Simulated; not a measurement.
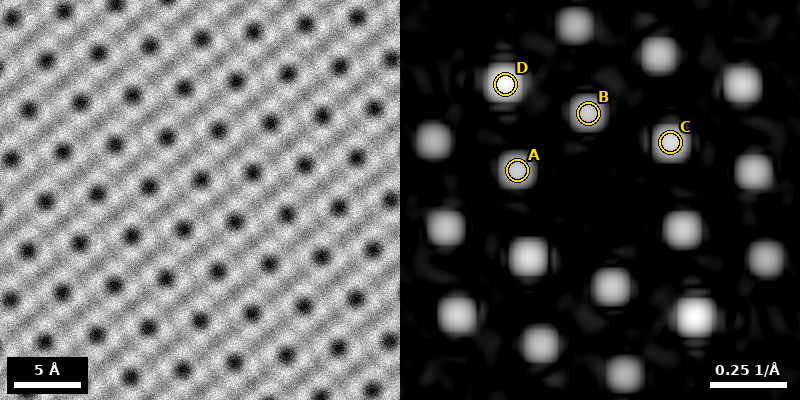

Phase-contrast TEM-like image of KEuS2 (R-3m, No. 166) along [211]. Simulated in the weak-phase-object approximation with neutral-atom potentials: 300 kV, Cs = 0.50 mm, defocus −376 Å (negative is underfocus), defocus spread 40 Å, aperture 0.61 1/Å. Shot noise was added. Atomic positions: coordinates from a relaxation with DFT, PAW plane waves, pbesol, spin-orbit.

The right panel is the modulus of the image's Fourier transform on a logarithmic scale.

a = 4.075 Å, b = 4.075 Å, c = 21.696 Å, α = 90.00°, β = 90.00°, γ = 120.00°

### Index the marked spots and give their plane spacings (the zone axis points at the viewer; indices equivalent by symmetry, or all signs reversed, are as good).

A: (1 -1 -1), d = 3.48 Å; B: (0 -1 1), d = 3.48 Å; C: (-1 0 2), d = 3.36 Å; D: (1 -2 0), d = 2.04 Å. A and B enclose 63°, and every spot obeys the zone law hu + kv + lw = 0 for [211].

Timing: the run behind this (4 atoms in its input) took 78 s of wall time on 2 threads (processor not recorded). Launch command: `dft run input.yaml --threads 2 --pin off --max-ram 2560MiB --backend cpu --events-out ev --progress --plain --runs-dir out`. The program was a development build.
